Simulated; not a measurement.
**Run report: PtTe, single-point calculation**

The run: single-point calculation of PtTe (4 atoms in the cell). Method and program: DFT LDA, scalar-relativistic, plane waves, PAW, PAW set soft_1, no spin polarisation.

The structure derives from an entry of the Crystallography Open Database. Figures and captions count atoms from 1; the log counts them from 0 in places.

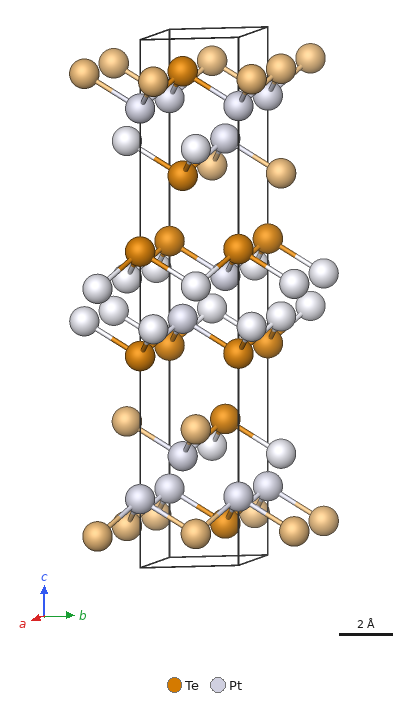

Figure 1. The structure as given in the input (ball-and-stick view of the cell 3 times as large as that of the calculation, set on its symmetry axes, seen slightly off an axis; neighbours outside the cell are drawn fainter).

**Results in brief**

| quantity | value |
| --- | --- |
| outcome | converged |
| space group (tolerance 0.01 Å) | R-3m (166) |
| electrons treated | 68 |
| free energy | −38148.4178 eV |
| Fermi energy | 15.409 eV |
| gap on the k-point mesh | none (metallic) |
| pressure | 5.37 GPa |
| largest force (length of the vector) | 0.436 eV/Å |
| hardware | 2 threads of Arm Neoverse N1, 98 GiB of memory available, shared host |
| wall time | 46 s (CPU time 91 s) |
| peak memory | 0.65 GiB |

**Notes**

The program warns: the PAW datasets were made with another functional. Spin–orbit coupling is left out, which matters for Pt.

**Input file**
```yaml
crystal:
  lattice:
    - [1.9183, 1.1075310214, 6.7259666667]
    - [-1.9183, 1.1075310214, 6.7259666667]
    - [0.0, -2.2150620428, 6.7259666667]
  atoms:
    - { symbol: Te, position: [0.5989427129, 0.5989427129, 0.5989427129] }
    - { symbol: Te, position: [0.4010572871, 0.4010572871, 0.4010572871] }
    - { symbol: Pt, position: [0.8699224754, 0.8699224754, 0.8699224754] }
    - { symbol: Pt, position: [0.1300775246, 0.1300775246, 0.1300775246] }
basis:
  ecutwfc: 420
kpoints:
  mp_grid: { grid: [12, 12, 12] }
hamiltonian:
  xc: lda
  pseudopotentials: { kind: paw, paw: { folder: soft_1 } }
scf:
  occupations: { method: gaussian, width: 0.15 }
output:
  forces: true
  stress: true
  eigenvalues: true
  write_density: true
  write_potential: true
  elf: true
  volumetric_format: npy
```

Launched with:
```bash
dft run input.yaml --threads 2 --pin off --max-ram 4096MiB --backend cpu --events-out ev --progress --plain --runs-dir out
```

**Log**
```
Warning: [file] the record states the generating functional pbe (its physics header spells it `PBE`), which answers neither for hamiltonian.xc's functional nor for the lda family's — results may be inconsistent (PPs are generated against a specific XC)
Warning: [file] the record states the generating functional pbe (its physics header spells it `PBE`), which answers neither for hamiltonian.xc's functional nor for the lda family's — results may be inconsistent (PPs are generated against a specific XC)
basis.fft_grid_basis auto: the FFT boxes are laid along the combinations [[1, -1, 0], [0, 1, 0], [0, -1, 1]] of the cell's own vectors, 3.837, 7.081 and 3.837 Å long. The dense box has 27×48×27 points. Along the cell's own vectors, as sized, it would have 48×48×48, 3.16 times as many. Of the 12 symmetry operations that the crystal satisfies within crystal.symmetry.tolerance (time reversal apart; of a slab, those that keep its plane) the dense box along the cell's own vectors carries 12, and the one as laid loses 8 of those. basis.fft_grid_basis: typed keeps the cell's own vectors: state it where this run's energies or levels are differenced outside the engine with another run's, or held beside a run that keeps those vectors. Those combinations have planes normal to reciprocal vector 3, as the cell's own vectors have. Each planar average written beside output.write_density, output.write_potential has a row for each plane of the box: 27. The volumetric files lie along those combinations, not along the cell's own vectors: a cube or XSF file states them, and fields.json those of NumPy files.
Engine: dft, aarch64-unknown-linux-gnu
Pseudopotentials: kind: paw
Pseudopotential: Te, paw, valence charge 16, recommended cutoff 420 eV (normal), [file]
Pseudopotential: Pt, paw, valence charge 18, recommended cutoff 420 eV (normal), [file]
Functional definition: SPW92
  exchange = slater_x
  correlation = pw_c
Crystal: 4 atoms, lattice volume = 85.739 Å³
Basis set: ecut = 420 eV, 1673 PW (Γ), FFT grids on a1−a2, a2, −a2+a3
Bands: 41, of which v1, the nominal top of the filled ones, is band 34 counted from 1 (33 counted from 0)
Symmetry: 12 space group operations
Space group: R-3m (ITA 166), of the structure as read, at distance tolerance 4.4e-5 Å
k-points: 189 of 1728
Non-local potential: Te, projectors of the file, l = 0: 2, l = 1: 2, l = 2: 2, l = 3: 1
Non-local potential: Pt, projectors of the file, l = 0: 3, l = 1: 2, l = 2: 2, l = 3: 1
PAW form: soft (Blöchl's): semilocal exchange-correlation on the pseudo side does not see the compensation charge
PAW frozen core: Te, regenerated for the run's functional, and the local potential with it (the file was generated under x = pbe(κ = 0.804, μ = 0.2195149727645171), c = pbe(β = 0.06672455060314922))
PAW frozen core: Pt, regenerated for the run's functional, and the local potential with it (the file was generated under x = pbe(κ = 0.804, μ = 0.2195149727645171), c = pbe(β = 0.06672455060314922))
PAW one-centre angular grid: Te, 590 points (default); XC on 64 Gauss nodes
PAW one-centre angular grid: Pt, 590 points (default); XC on 64 Gauss nodes
Initial density: superposition of atomic densities (chi_scale 0.1, normalization cell, long waves kept (reshape's long-wave potential 0.07 eV rms))
Initial wavefunctions: pseudopotential atomic-orbital guess
Functional: x = slater, c = lda
SCF iter   1: F=—  HF=-38149.901099 eV  |F-HF|=—  |Δ(HF+E_count)|=         —  Δρ=8.04e-2  dr2=7.45e0  ethr=3.10e-3  ⟨swp⟩=7.9  Hψ=33127  notcnv=0  defer=1
preconditioner: auto → Kerker (q_TF=auto, 2.625 Å⁻¹)  [metal: Δε(μ)=0.003 eV  Ē_g=8.903 eV  σ=0.150 eV  W_gap=0.01  n_scr=28 (ndim 8)  ℏωp=22.7 eV  f_vac=0.006  D(μ)=2.09/eV (n_scr^D=16)]
SCF iter   2: F=—  HF=-38148.736925 eV  |F-HF|=—  |Δ(HF+E_count)|=    1.16e0  Δρ=3.83e-2  dr2=1.78e0  ethr=3.10e-3  ⟨swp⟩=2.0  Hψ=12188  notcnv=0  defer=372
SCF iter   3: F=—  HF=-38148.420706 eV  |F-HF|=—  |Δ(HF+E_count)|=   3.16e-1  Δρ=5.26e-3  dr2=3.10e-2  ethr=2.62e-3  ⟨swp⟩=2.0  Hψ=10562  notcnv=0  defer=373
SCF iter   4: F=—  HF=-38148.417921 eV  |F-HF|=—  |Δ(HF+E_count)|=   2.78e-3  Δρ=6.55e-4  dr2=8.07e-4  ethr=4.55e-5  ⟨swp⟩=2.8  Hψ=15528  notcnv=0  defer=370
SCF iter   5: F=—  HF=-38148.417849 eV  |F-HF|=—  |Δ(HF+E_count)|=   7.21e-5  Δρ=2.04e-4  dr2=1.25e-4  ethr=1.19e-6  ⟨swp⟩=2.7  Hψ=12256  notcnv=0  defer=370
SCF iter   6: F=—  HF=-38148.417822 eV  |F-HF|=—  |Δ(HF+E_count)|=   2.77e-5  Δρ=7.65e-5  dr2=2.10e-5  ethr=1.84e-7  ⟨swp⟩=2.7  Hψ=12116  notcnv=0  defer=370
SCF iter   7: F=—  HF=-38148.417817 eV  |F-HF|=—  |Δ(HF+E_count)|=   4.07e-6  Δρ=3.40e-5  dr2=2.45e-6  ethr=3.08e-8  ⟨swp⟩=2.2  Hψ=9458  notcnv=0  defer=370
SCF iter   8: F=—  HF=-38148.417817 eV  |F-HF|=—  |Δ(HF+E_count)|=   3.82e-7  Δρ=1.06e-5  dr2=1.67e-7  ethr=3.60e-9  ⟨swp⟩=2.0  Hψ=9735  notcnv=0  defer=370
SCF iter   9: F=-38148.417817 eV  HF=-38148.417817 eV  |F-HF|=4.65e-9  |Δ(HF+E_count)|=   8.64e-9  Δρ=3.27e-6  dr2=1.29e-8  ethr=1.47e-10  ⟨swp⟩=15.5  Hψ=55595  notcnv=0
SCF 1 converged in 9 iterations: F = -38148.417817 eV  dr2 = 1.29e-8
  greatest PAW one-centre occupation: 1.000 electrons in one spin orbital (limit 2), on the Pt atom at site 3 (counted from 0), in its partial waves of l = 0
```

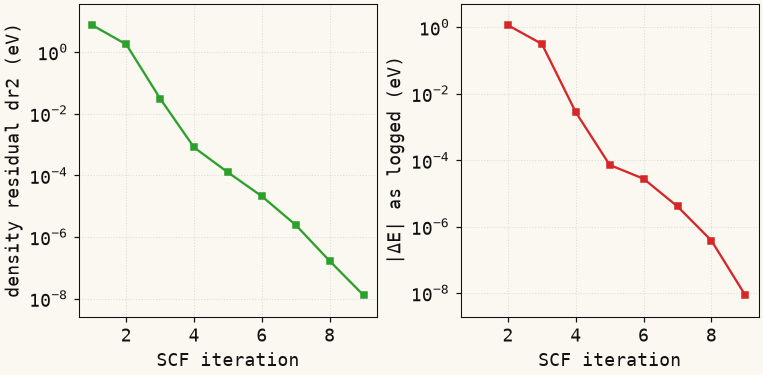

Figure 2. Convergence of the self-consistent field: density residual dr2 and size of the energy change against the SCF iteration. The residual falls at every step.

```
SCF converged after 9 iterations
Free energy (F): -38148.417817 eV
Harris-Foulkes:  -38148.417817 eV  (|F-HF|=4.65e-9)
Internal energy: -38148.396902 eV  (E = F + TS)
E sigma→0 (E₀):  -38148.407360 eV
Entropy (-TS):   -0.020915 eV (-5.229 meV/atom)
Fermi energy:    15.409035 eV
--- Per-component energies (eV) ---
  E_band       = -878.609882
  E_kinetic    = 1551.016665
  E_local      = -7505.987284  (includes V_loc(G=0)·N_el)
  E_nonlocal   = 565.070836
  E_hartree    = 3355.670007
  E_xc         = -710.724691
  E_vxc        = -753.453850  (∫ρ·V_xc dr)
  E_paw        = -27452.569966  (= ΣΔE_a)
  E_vpaw       = -1446.607321  (= ΣTr[D̂ρ^β])
  E_aug_tail   = 0.002343  (compensation charges beyond the density's cutoff)
  E_ewald      = -7953.159913
  E_core_change = 2.285101  (= ΣΔE_core)
  E_smearing   = -0.020915  (= −TS)
  E_closure    = 0.000000  (closes the sum)
  Σ components = -38148.417817   (vs F -38148.417817, Δ=0.00e0)
--- Forces (eV/Å), atoms counted from 1 ---
  atom   1  Te     0.00000000     0.00000000     0.43642301
  atom   2  Te     0.00000000    -0.00000000    -0.43642301
  atom   3  Pt     0.00000000     0.00000000    -0.06657707
  atom   4  Pt     0.00000000    -0.00000000     0.06657707
  max |Σ_I F_I| component: 1.39e-17 eV/Å
--- Stress (GPa, compression-positive) ---
        6.719216       0.000000       0.000000
        0.000000       6.719216       0.000000
       -0.000000       0.000000       2.675140
  P = ⅓ Tr σ = 5.3712 GPa (53.712 kbar)
--- Band table (eV; the first three rows and the last of 189) ---
  k-point 0: bands = ["-83.3595", "-83.3300", "-37.5491", "-37.5491", "-37.4027", "-37.3878", "-37.3878", "-37.2650", "-21.8821", "-21.8821", "-21.8771", "-21.8771", "-21.8486", "-21.8486", "-21.8458", "-21.8458", "-21.8367", "-21.8351", "1.6100", "3.1899", "8.1121", "9.5341", "9.5341", "10.3463", "10.3463", "10.5235", "12.2122", "12.2122", "13.3029", "13.3029", "13.5650", "16.2411", "16.2617", "16.2617", "16.5104", "18.5201", "18.5201", "20.1859", "21.6249", "22.2721", "22.2721"]
  k-point 1: bands = ["-83.3591", "-83.3304", "-37.5506", "-37.5498", "-37.4208", "-37.3866", "-37.3699", "-37.2648", "-21.8821", "-21.8818", "-21.8773", "-21.8768", "-21.8488", "-21.8486", "-21.8459", "-21.8455", "-21.8365", "-21.8348", "1.6914", "3.2211", "8.1991", "9.5512", "9.5797", "10.2453", "10.4450", "10.5661", "11.9333", "12.0812", "13.2977", "13.3328", "13.6220", "15.3058", "16.2119", "16.5377", "17.1565", "17.8867", "18.3203", "20.5787", "21.6907", "21.9675", "22.4580"]
  k-point 2: bands = ["-83.3577", "-83.3317", "-37.5545", "-37.5517", "-37.4435", "-37.3833", "-37.3475", "-37.2646", "-21.8821", "-21.8810", "-21.8776", "-21.8758", "-21.8494", "-21.8486", "-21.8462", "-21.8448", "-21.8358", "-21.8340", "1.9249", "3.3141", "8.4210", "9.6112", "9.6207", "10.0361", "10.6386", "10.7245", "11.5493", "11.7908", "13.2325", "13.3201", "13.6160", "14.3799", "16.0972", "16.2121", "16.7504", "17.8246", "18.2179", "20.8041", "21.3576", "21.9757", "22.6803"]
  k-point 188: bands = ["-83.3595", "-83.3300", "-37.5491", "-37.5491", "-37.4027", "-37.3878", "-37.3878", "-37.2650", "-21.8821", "-21.8821", "-21.8771", "-21.8771", "-21.8489", "-21.8489", "-21.8455", "-21.8455", "-21.8372", "-21.8347", "2.1787", "2.3291", "9.3984", "9.5571", "9.5571", "10.1748", "10.2958", "10.2958", "12.2148", "12.2148", "13.3215", "13.3215", "13.4003", "13.6471", "16.8542", "16.8542", "17.5696", "17.5696", "19.1641", "20.3715", "20.3885", "22.6674", "22.6674"]
```

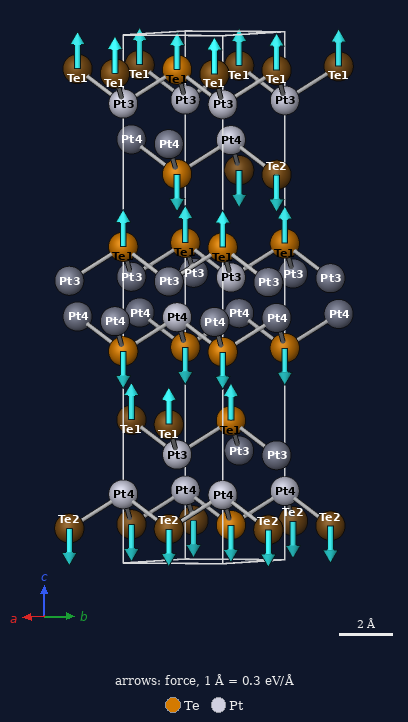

Figure 3. Forces on the atoms as teal arrows (ball-and-stick view of the cell 3 times as large as that of the calculation, set on its symmetry axes, seen at an oblique angle; neighbours outside the cell are drawn fainter; atoms are numbered from 1 in the order of the input). The largest act on Te1, Te2 (0.44 eV/Å). The geometry is not a stationary point of this energy.

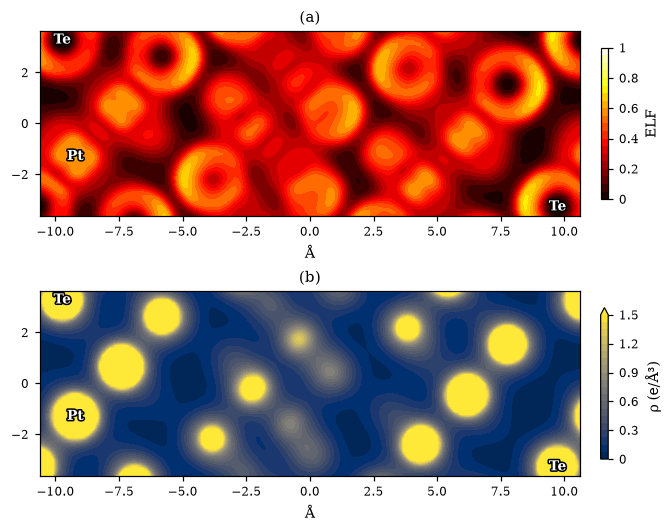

Figure 4. (a) ELF; (b) valence pseudo-density on the (111) plane of the conventional cell. Atoms in the plane: Te and Pt. Away from the nuclei the density in this plane falls to 0.02 e/Å³ at its lowest. The strong features right at Pt lie inside the PAW spheres (semicore, d or f shells) and say nothing about bonding. The plotted fields are those of the smooth pseudo-waves, so they aren't physical inside the PAW spheres.

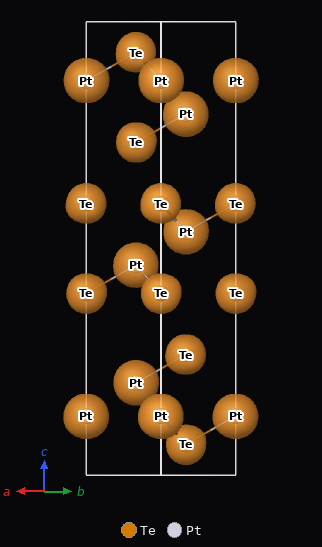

Figure 5. Isosurface of the valence charge density (pseudo) at 0.8 e/Å³ (orange), seen along [110]. Sticks mark near contacts. The outline is the cell set on symmetry axes. At this value the density breaks into separate islands; it holds about 75 % of the electrons treated as valence (semicore included). It is pinched off along the Te–Pt (2.55 Å) contacts. On the grid the lowest density along these lines, outside the cores, is 0.6 e/Å³ (Te–Pt, 2.55 Å).
